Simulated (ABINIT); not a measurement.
**Geometry relaxation of HfPbO3 (part 3 of 3)**

Continued. System: HfPbO3 (5 atoms in the cell). Method: Kohn-Sham DFT of a periodic cell, LDA, JTH PAW LDA v2.0, no spin polarisation (ABINIT 10.8.3); cutoff 625.86 eV, 5×5×5 k-mesh, fermi-dirac of 0.05 eV. The structure derives from a Materials Project entry.

Geometry of the input (Å; fractional positions):
```
4.1555  0.0000  0.0000
0.0000  4.1555  0.0000
0.0000  0.0000  4.1555
Pb 0.0000  0.0000  0.0000
Hf 0.5000  0.5000  0.5000
O  0.5000  0.5000  0.0000
O  0.5000  0.0000  0.5000
O  0.0000  0.5000  0.5000
```

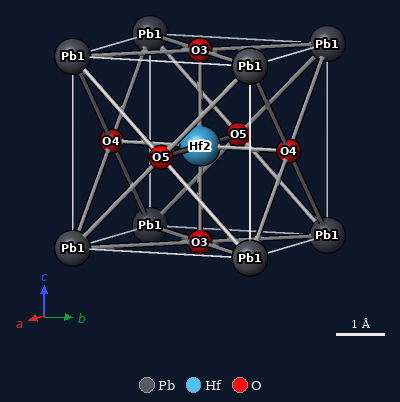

Figure 1. The geometry at step 2 of the log (ball-and-stick view of the cell of the calculation, seen slightly off an axis; atoms are numbered from 1 in the order of the input).

### Log, continued
```
--- !ResultsGS
iteration_state: {dtset: 1, itime: 4, icycle: 1, }
comment   : Summary of ground state results
lattice_vectors:
- [  7.6961288,   0.0000000,   0.0000000, ]
- [  0.0000000,   7.6961288,   0.0000000, ]
- [  0.0000000,   0.0000000,   7.6961288, ]
lattice_lengths: [   7.69613,    7.69613,    7.69613, ]
lattice_angles: [ 90.000,  90.000,  90.000, ] # degrees, (23, 13, 12)
lattice_volume:   4.5584477E+02
convergence: {deltae: -3.979E-13, res2:  9.964E-11, residm:  5.246E-06, diffor: null, }
etotal    :  -1.60363055E+02
entropy   :   0.00000000E+00
fermie    :   1.41151852E-01
cartesian_stress_tensor: # hartree/bohr^3
- [  8.01843572E-07,   0.00000000E+00,   0.00000000E+00, ]
- [  0.00000000E+00,   8.01843573E-07,   0.00000000E+00, ]
- [  0.00000000E+00,   0.00000000E+00,   8.01843572E-07, ]
pressure_GPa:  -2.3591E-02
xred      :
- [  0.0000E+00,   0.0000E+00,   0.0000E+00, Pb]
- [  5.0000E-01,   5.0000E-01,   5.0000E-01, Hf]
- [  5.0000E-01,   5.0000E-01,   0.0000E+00,  O]
- [  5.0000E-01,   0.0000E+00,   5.0000E-01,  O]
- [  0.0000E+00,   5.0000E-01,   5.0000E-01,  O]
cartesian_forces: # hartree/bohr
- [ -0.00000000E+00,  -0.00000000E+00,  -0.00000000E+00, ]
- [ -0.00000000E+00,  -0.00000000E+00,  -0.00000000E+00, ]
- [ -0.00000000E+00,  -0.00000000E+00,  -0.00000000E+00, ]
- [ -0.00000000E+00,  -0.00000000E+00,  -0.00000000E+00, ]
- [ -0.00000000E+00,  -0.00000000E+00,  -0.00000000E+00, ]
force_length_stats: {min:   0.00000000E+00, max:   0.00000000E+00, mean:   0.00000000E+00, }
...

 Integrated electronic density in atomic spheres:
 ------------------------------------------------
 Atom  Sphere_radius  Integrated_density
    1        2.40264         11.23901660
    2        2.41119          9.78221994
    3        1.41465          4.54455213
    4        1.41465          4.54455213
    5        1.41465          4.54455213

---OUTPUT-----------------------------------------------------------------------

 Cartesian coordinates (xcart) [bohr]
  0.00000000000000E+00  0.00000000000000E+00  0.00000000000000E+00
  3.84806438383715E+00  3.84806438383715E+00  3.84806438383715E+00
  3.84806438383715E+00  3.84806438383715E+00  0.00000000000000E+00
  3.84806438383715E+00  0.00000000000000E+00  3.84806438383715E+00
  0.00000000000000E+00  3.84806438383715E+00  3.84806438383715E+00
 Reduced coordinates (xred)
  0.00000000000000E+00  0.00000000000000E+00  0.00000000000000E+00
  5.00000000000000E-01  5.00000000000000E-01  5.00000000000000E-01
  5.00000000000000E-01  5.00000000000000E-01  0.00000000000000E+00
  5.00000000000000E-01  0.00000000000000E+00  5.00000000000000E-01
  0.00000000000000E+00  5.00000000000000E-01  5.00000000000000E-01
 Cartesian forces (fcart) [Ha/bohr]; max,rms= 0.00000E+00 0.00000E+00 (free atoms)
 -0.00000000000000E+00 -0.00000000000000E+00 -0.00000000000000E+00
 -0.00000000000000E+00 -0.00000000000000E+00 -0.00000000000000E+00
 -0.00000000000000E+00 -0.00000000000000E+00 -0.00000000000000E+00
 -0.00000000000000E+00 -0.00000000000000E+00 -0.00000000000000E+00
 -0.00000000000000E+00 -0.00000000000000E+00 -0.00000000000000E+00
 Gradient of E wrt nuclear positions in reduced coordinates (gred)
  0.00000000000000E+00  0.00000000000000E+00  0.00000000000000E+00
  0.00000000000000E+00  0.00000000000000E+00  0.00000000000000E+00
  0.00000000000000E+00  0.00000000000000E+00  0.00000000000000E+00
  0.00000000000000E+00  0.00000000000000E+00  0.00000000000000E+00
  0.00000000000000E+00  0.00000000000000E+00  0.00000000000000E+00
 Scale of Primitive Cell (acell) [bohr]
  7.69612876767431E+00  7.69612876767430E+00  7.69612876767431E+00
 Real space primitive translations (rprimd) [bohr]
  7.69612876767431E+00  0.00000000000000E+00  0.00000000000000E+00
  0.00000000000000E+00  7.69612876767430E+00  0.00000000000000E+00
  0.00000000000000E+00  0.00000000000000E+00  7.69612876767431E+00
 Unitary Cell Volume (ucvol) [Bohr^3]=  4.55844770034970E+02
 Angles (23,13,12)= [degrees]
  9.00000000000000E+01  9.00000000000000E+01  9.00000000000000E+01
 Lengths [Bohr]
  7.69612876767431E+00  7.69612876767430E+00  7.69612876767431E+00
 Stress tensor in cartesian coordinates (strten) [Ha/bohr^3]
  8.01843572487831E-07  0.00000000000000E+00  0.00000000000000E+00
  0.00000000000000E+00  8.01843572519056E-07  0.00000000000000E+00
  0.00000000000000E+00  0.00000000000000E+00  8.01843572487831E-07
 Total energy (etotal) [Ha]= -1.60363055279380E+02

 Difference of energy with previous step (new-old):
           Absolute (Ha)=-9.58624E-06
           Relative     =-5.97784E-08

--- Iteration: ( 5/50) Internal Cycle: (1/1)
--------------------------------------------------------------------------------

---SELF-CONSISTENT-FIELD CONVERGENCE--------------------------------------------

--- !BeginCycle
iteration_state: {dtset: 1, itime: 5, icycle: 1, }
solver: {iscf: 17, nstep: 80, nline: 4, wfoptalg: 10, }
tolerances: {tolvrs: 1.00E-10, }
...

     iter   Etot(hartree)      deltaE(h)  residm     nres2
 ETOT  1  -160.36305558952    -1.604E+02 2.971E-05 1.366E-04
 ETOT  2  -160.36305540209     1.874E-07 3.596E-06 7.825E-05
 ETOT  3  -160.36305529209     1.100E-07 4.835E-06 2.218E-06
 ETOT  4  -160.36305530168    -9.588E-09 3.011E-06 2.296E-07
 ETOT  5  -160.36305530189    -2.109E-10 4.118E-06 4.358E-08
 ETOT  6  -160.36305530198    -8.387E-11 2.566E-06 6.936E-09
 ETOT  7  -160.36305530198    -5.343E-12 3.527E-06 5.043E-10
 ETOT  8  -160.36305530199    -5.684E-12 2.195E-06 4.714E-10
 ETOT  9  -160.36305530198     4.576E-12 3.025E-06 2.809E-11

 At SCF step    9       nres2   =  2.81E-11 < tolvrs=  1.00E-10 =>converged.

 Cartesian components of stress tensor (hartree/bohr^3)
  sigma(1 1)=  1.32682573E-08  sigma(3 2)=  0.00000000E+00
  sigma(2 2)=  1.32682573E-08  sigma(3 1)=  0.00000000E+00
  sigma(3 3)=  1.32682572E-08  sigma(2 1)=  0.00000000E+00

--- !ResultsGS
iteration_state: {dtset: 1, itime: 5, icycle: 1, }
comment   : Summary of ground state results
lattice_vectors:
- [  7.6958168,   0.0000000,   0.0000000, ]
- [  0.0000000,   7.6958168,   0.0000000, ]
- [  0.0000000,   0.0000000,   7.6958168, ]
lattice_lengths: [   7.69582,    7.69582,    7.69582, ]
lattice_angles: [ 90.000,  90.000,  90.000, ] # degrees, (23, 13, 12)
lattice_volume:   4.5578933E+02
convergence: {deltae:  4.576E-12, res2:  2.809E-11, residm:  3.025E-06, diffor: null, }
etotal    :  -1.60363055E+02
entropy   :   0.00000000E+00
fermie    :   1.41219615E-01
cartesian_stress_tensor: # hartree/bohr^3
- [  1.32682573E-08,   0.00000000E+00,   0.00000000E+00, ]
- [  0.00000000E+00,   1.32682573E-08,   0.00000000E+00, ]
- [  0.00000000E+00,   0.00000000E+00,   1.32682572E-08, ]
pressure_GPa:  -3.9037E-04
xred      :
- [  0.0000E+00,   0.0000E+00,   0.0000E+00, Pb]
- [  5.0000E-01,   5.0000E-01,   5.0000E-01, Hf]
- [  5.0000E-01,   5.0000E-01,   0.0000E+00,  O]
- [  5.0000E-01,   0.0000E+00,   5.0000E-01,  O]
- [  0.0000E+00,   5.0000E-01,   5.0000E-01,  O]
cartesian_forces: # hartree/bohr
- [ -0.00000000E+00,  -0.00000000E+00,  -0.00000000E+00, ]
- [ -0.00000000E+00,  -0.00000000E+00,  -0.00000000E+00, ]
- [ -0.00000000E+00,  -0.00000000E+00,  -0.00000000E+00, ]
- [ -0.00000000E+00,  -0.00000000E+00,  -0.00000000E+00, ]
- [ -0.00000000E+00,  -0.00000000E+00,  -0.00000000E+00, ]
force_length_stats: {min:   0.00000000E+00, max:   0.00000000E+00, mean:   0.00000000E+00, }
...

 Integrated electronic density in atomic spheres:
 ------------------------------------------------
 Atom  Sphere_radius  Integrated_density
    1        2.40264         11.23883562
    2        2.41119          9.78219029
    3        1.41465          4.54440290
    4        1.41465          4.54440290
    5        1.41465          4.54440290

---OUTPUT-----------------------------------------------------------------------

 Cartesian coordinates (xcart) [bohr]
  0.00000000000000E+00  0.00000000000000E+00  0.00000000000000E+00
  3.84790838020642E+00  3.84790838020642E+00  3.84790838020642E+00
  3.84790838020642E+00  3.84790838020642E+00  0.00000000000000E+00
  3.84790838020642E+00  0.00000000000000E+00  3.84790838020642E+00
  0.00000000000000E+00  3.84790838020642E+00  3.84790838020642E+00
 Reduced coordinates (xred)
  0.00000000000000E+00  0.00000000000000E+00  0.00000000000000E+00
  5.00000000000000E-01  5.00000000000000E-01  5.00000000000000E-01
  5.00000000000000E-01  5.00000000000000E-01  0.00000000000000E+00
  5.00000000000000E-01  0.00000000000000E+00  5.00000000000000E-01
  0.00000000000000E+00  5.00000000000000E-01  5.00000000000000E-01
 Cartesian forces (fcart) [Ha/bohr]; max,rms= 0.00000E+00 0.00000E+00 (free atoms)
 -0.00000000000000E+00 -0.00000000000000E+00 -0.00000000000000E+00
 -0.00000000000000E+00 -0.00000000000000E+00 -0.00000000000000E+00
 -0.00000000000000E+00 -0.00000000000000E+00 -0.00000000000000E+00
 -0.00000000000000E+00 -0.00000000000000E+00 -0.00000000000000E+00
 -0.00000000000000E+00 -0.00000000000000E+00 -0.00000000000000E+00
 Gradient of E wrt nuclear positions in reduced coordinates (gred)
  0.00000000000000E+00  0.00000000000000E+00  0.00000000000000E+00
  0.00000000000000E+00  0.00000000000000E+00  0.00000000000000E+00
  0.00000000000000E+00  0.00000000000000E+00  0.00000000000000E+00
  0.00000000000000E+00  0.00000000000000E+00  0.00000000000000E+00
  0.00000000000000E+00  0.00000000000000E+00  0.00000000000000E+00
 Scale of Primitive Cell (acell) [bohr]
  7.69581676041284E+00  7.69581676041284E+00  7.69581676041285E+00
 Real space primitive translations (rprimd) [bohr]
  7.69581676041284E+00  0.00000000000000E+00  0.00000000000000E+00
  0.00000000000000E+00  7.69581676041284E+00  0.00000000000000E+00
  0.00000000000000E+00  0.00000000000000E+00  7.69581676041285E+00
 Unitary Cell Volume (ucvol) [Bohr^3]=  4.55789331339727E+02
 Angles (23,13,12)= [degrees]
  9.00000000000000E+01  9.00000000000000E+01  9.00000000000000E+01
 Lengths [Bohr]
  7.69581676041284E+00  7.69581676041284E+00  7.69581676041285E+00
 Stress tensor in cartesian coordinates (strten) [Ha/bohr^3]
  1.32682573261711E-08  0.00000000000000E+00  0.00000000000000E+00
  0.00000000000000E+00  1.32682573122933E-08  0.00000000000000E+00
  0.00000000000000E+00  0.00000000000000E+00  1.32682572429044E-08
 Total energy (etotal) [Ha]= -1.60363055301982E+02

 Difference of energy with previous step (new-old):
           Absolute (Ha)=-2.26015E-08
           Relative     =-1.40939E-10

 At Broyd/MD step   5, gradients are converged :
  max grad (force/stress) = 1.3268E-06 < tolmxf= 2.0000E-05 ha/bohr (free atoms)

================================================================================

 ----iterations are completed or convergence reached----

 Mean square residual over all n,k,spin=   11.347E-09; max=  30.247E-07
 reduced coordinates (array xred) for    5 atoms
       0.000000000000      0.000000000000      0.000000000000
       0.500000000000      0.500000000000      0.500000000000
       0.500000000000      0.500000000000      0.000000000000
       0.500000000000      0.000000000000      0.500000000000
       0.000000000000      0.500000000000      0.500000000000
 rms dE/dt=  0.0000E+00; max dE/dt=  0.0000E+00; dE/dt below (all hartree)
    1       0.000000000000      0.000000000000      0.000000000000
    2       0.000000000000      0.000000000000      0.000000000000
    3       0.000000000000      0.000000000000      0.000000000000
    4       0.000000000000      0.000000000000      0.000000000000
    5       0.000000000000      0.000000000000      0.000000000000

 cartesian coordinates (angstrom) at end:
    1      0.00000000000000     0.00000000000000     0.00000000000000
    2      2.03622542306652     2.03622542306651     2.03622542306652
    3      2.03622542306652     2.03622542306651     0.00000000000000
    4      2.03622542306652     0.00000000000000     2.03622542306652
    5      0.00000000000000     2.03622542306651     2.03622542306652

 cartesian forces (hartree/bohr) at end:
    1     -0.00000000000000    -0.00000000000000    -0.00000000000000
    2     -0.00000000000000    -0.00000000000000    -0.00000000000000
    3     -0.00000000000000    -0.00000000000000    -0.00000000000000
    4     -0.00000000000000    -0.00000000000000    -0.00000000000000
    5     -0.00000000000000    -0.00000000000000    -0.00000000000000
 frms,max,avg= 0.0000000E+00 0.0000000E+00   0.000E+00  0.000E+00  0.000E+00 h/b

 cartesian forces (eV/Angstrom) at end:
    1     -0.00000000000000    -0.00000000000000    -0.00000000000000
    2     -0.00000000000000    -0.00000000000000    -0.00000000000000
    3     -0.00000000000000    -0.00000000000000    -0.00000000000000
    4     -0.00000000000000    -0.00000000000000    -0.00000000000000
    5     -0.00000000000000    -0.00000000000000    -0.00000000000000
 frms,max,avg= 0.0000000E+00 0.0000000E+00   0.000E+00  0.000E+00  0.000E+00 e/A
 length scales=  7.695816760413  7.695816760413  7.695816760413 bohr
              =  4.072450846133  4.072450846133  4.072450846133 angstroms
 Fermi (or HOMO) energy (hartree) =   0.14122   Average Vxc (hartree)=  -0.41756
 Eigenvalues (hartree) for nkpt=  10  k points:
 kpt#   1, nband= 27, wtk=  0.00800, kpt=  0.0000  0.0000  0.0000 (reduced coord)
  -2.09936   -0.95565   -0.95565   -0.95565   -0.53899   -0.51038   -0.51038   -0.47918
  -0.47918   -0.47918   -0.47288   -0.47288   -0.13740   -0.01622   -0.01622   -0.01622
   0.04735    0.04735    0.04735    0.07324    0.07324    0.07324    0.24210    0.24210
   0.24210    0.33719    0.33719
      occupation numbers for kpt#   1
   2.00000    2.00000    2.00000    2.00000    2.00000    2.00000    2.00000    2.00000
   2.00000    2.00000    2.00000    2.00000    2.00000    2.00000    2.00000    2.00000
   2.00000    2.00000    2.00000    2.00000    2.00000    2.00000    0.00000    0.00000
   0.00000    0.00000    0.00000
 prteigrs : prtvol=0 or 1, do not print more k-points.

--- !EnergyTerms
iteration_state     : {dtset: 1, itime: 5, icycle: 1, }
comment             : Components of total free energy in Hartree
kinetic             :  3.29792914125577E+01
hartree             :  3.36816835713285E+01
xc                  : -2.01744629625828E+01
Ewald energy        : -1.30032852749167E+02
psp_core            :  1.22684622162727E+01
local_psp           : -9.50162466094060E+01
PAW spherical_terms :  5.93106952991651E+00
internal            : -1.60363055591080E+02
'-kT*entropy'       :  2.55809299481899E-15
total_energy        : -1.60363055591080E+02
total_energy_eV     : -4.36370104527460E+03
...

--- !EnergyTermsDC
iteration_state     : {dtset: 1, itime: 5, icycle: 1, }
comment             : '"Double-counting" decomposition of free energy'
band_energy         : -1.78444546590508E+01
Ewald energy        : -1.30032852749167E+02
psp_core            :  1.22684622162727E+01
xc_dc               : -3.57575814519098E+01
PAW spherical_terms :  1.10033713418728E+01
internal            : -1.60363055301982E+02
'-kT*entropy'       :  2.55809299481899E-15
total_energy_dc     : -1.60363055301982E+02
total_energy_dc_eV  : -4.36370103740784E+03
...

--- !EnergyTermsWithPAWCore
iteration_state     : {dtset: 1, itime: 5, icycle: 1, }
comment             : 'Components of total free energy, including PAW core contributions'
Total energy        : -3.61650354213039E+04
Total energy DC     : -3.61650354210148E+04
Total energy (eV)   : -9.84100747448685E+05
Total energy DC (eV): -9.84100747440819E+05
...

 Cartesian components of stress tensor (hartree/bohr^3)
  sigma(1 1)=  1.32682573E-08  sigma(3 2)=  0.00000000E+00
  sigma(2 2)=  1.32682573E-08  sigma(3 1)=  0.00000000E+00
  sigma(3 3)=  1.32682572E-08  sigma(2 1)=  0.00000000E+00

-Cartesian components of stress tensor (GPa)         [Pressure= -3.9037E-04 GPa]
- sigma(1 1)=  3.90365608E-04  sigma(3 2)=  0.00000000E+00
- sigma(2 2)=  3.90365607E-04  sigma(3 1)=  0.00000000E+00
- sigma(3 3)=  3.90365605E-04  sigma(2 1)=  0.00000000E+00

== END DATASET(S) ==============================================================
================================================================================

 -outvars: echo values of variables after computation  --------
            acell      7.6958167604E+00  7.6958167604E+00  7.6958167604E+00 Bohr
           etotal     -1.6036305530E+02
            fcart     -0.0000000000E+00 -0.0000000000E+00 -0.0000000000E+00
                      -0.0000000000E+00 -0.0000000000E+00 -0.0000000000E+00
                      -0.0000000000E+00 -0.0000000000E+00 -0.0000000000E+00
                      -0.0000000000E+00 -0.0000000000E+00 -0.0000000000E+00
                      -0.0000000000E+00 -0.0000000000E+00 -0.0000000000E+00
           strten      1.3268257326E-08  1.3268257312E-08  1.3268257243E-08
                       0.0000000000E+00  0.0000000000E+00  0.0000000000E+00
           xangst      0.0000000000E+00  0.0000000000E+00  0.0000000000E+00
                       2.0362254231E+00  2.0362254231E+00  2.0362254231E+00
                       2.0362254231E+00  2.0362254231E+00  0.0000000000E+00
                       2.0362254231E+00  0.0000000000E+00  2.0362254231E+00
                       0.0000000000E+00  2.0362254231E+00  2.0362254231E+00
             xred      0.0000000000E+00  0.0000000000E+00  0.0000000000E+00
                       5.0000000000E-01  5.0000000000E-01  5.0000000000E-01
                       5.0000000000E-01  5.0000000000E-01  0.0000000000E+00
                       5.0000000000E-01  0.0000000000E+00  5.0000000000E-01
                       0.0000000000E+00  5.0000000000E-01  5.0000000000E-01
 Calculation completed.
```

### Trajectory as extended XYZ (Å, eV, eV/Å), 5 frames, from step=0 to step=4
```
5
Lattice="4.1555 0.0000 0.0000 0.0000 4.1555 0.0000 0.0000 0.0000 4.1555" Properties=species:S:1:pos:R:3:forces:R:3 step=0 energy=-4363.55947
Pb    0.0000    0.0000    0.0000    0.0000   0.0000   0.0000
Hf    2.0777    2.0777    2.0777    0.0000   0.0000   0.0000
O     2.0777    2.0777    0.0000    0.0000   0.0000   0.0000
O     2.0777    0.0000    2.0777    0.0000   0.0000   0.0000
O     0.0000    2.0777    2.0777    0.0000   0.0000   0.0000
5
Lattice="4.1124 0.0000 0.0000 0.0000 4.1124 0.0000 0.0000 0.0000 4.1124" Properties=species:S:1:pos:R:3:forces:R:3 step=1 energy=-4363.66702
Pb    0.0000    0.0000    0.0000    0.0000   0.0000   0.0000
Hf    2.0562    2.0562    2.0562    0.0000   0.0000   0.0000
O     2.0562    2.0562    0.0000    0.0000   0.0000   0.0000
O     2.0562    0.0000    2.0562    0.0000   0.0000   0.0000
O     0.0000    2.0562    2.0562    0.0000   0.0000   0.0000
5
Lattice="4.0690 0.0000 0.0000 0.0000 4.0690 0.0000 0.0000 0.0000 4.0690" Properties=species:S:1:pos:R:3:forces:R:3 step=2 energy=-4363.70078
Pb    0.0000    0.0000    0.0000    0.0000   0.0000   0.0000
Hf    2.0345    2.0345    2.0345    0.0000   0.0000   0.0000
O     2.0345    2.0345    0.0000    0.0000   0.0000   0.0000
O     2.0345    0.0000    2.0345    0.0000   0.0000   0.0000
O     0.0000    2.0345    2.0345    0.0000   0.0000   0.0000
5
Lattice="4.0726 0.0000 0.0000 0.0000 4.0726 0.0000 0.0000 0.0000 4.0726" Properties=species:S:1:pos:R:3:forces:R:3 step=3 energy=-4363.70104
Pb    0.0000    0.0000    0.0000    0.0000   0.0000   0.0000
Hf    2.0363    2.0363    2.0363    0.0000   0.0000   0.0000
O     2.0363    2.0363    0.0000    0.0000   0.0000   0.0000
O     2.0363    0.0000    2.0363    0.0000   0.0000   0.0000
O     0.0000    2.0363    2.0363    0.0000   0.0000   0.0000
5
Lattice="4.0725 0.0000 0.0000 0.0000 4.0725 0.0000 0.0000 0.0000 4.0725" Properties=species:S:1:pos:R:3:forces:R:3 step=4 energy=-4363.70104
Pb    0.0000    0.0000    0.0000    0.0000   0.0000   0.0000
Hf    2.0362    2.0362    2.0362    0.0000   0.0000   0.0000
O     2.0362    2.0362    0.0000    0.0000   0.0000   0.0000
O     2.0362    0.0000    2.0362    0.0000   0.0000   0.0000
O     0.0000    2.0362    2.0362    0.0000   0.0000   0.0000
```

### Summary

- outcome: converged
- space group (tolerance 0.01 Å): Pm-3m (221)
- electrons treated: 44
- free energy: −4363.7010 eV
- Fermi energy: 3.843 eV
- gap on the k-point mesh: 3.06 eV
- pressure: 0.00 GPa
- final volume: 67.54 Å³
- largest force (length of the vector) at the end: under 0.001 eV/Å
- final cell: a = 4.072 Å, b = 4.072 Å, c = 4.072 Å, α = 90.00°, β = 90.00°, γ = 90.00°
- hardware: 1 thread of Arm Neoverse V2, 24 GiB of memory available, shared host
- wall time: 2.9 min
- peak memory: 0.15 GiB

### Notes

Spin–orbit coupling is left out, which matters for Hf and Pb.
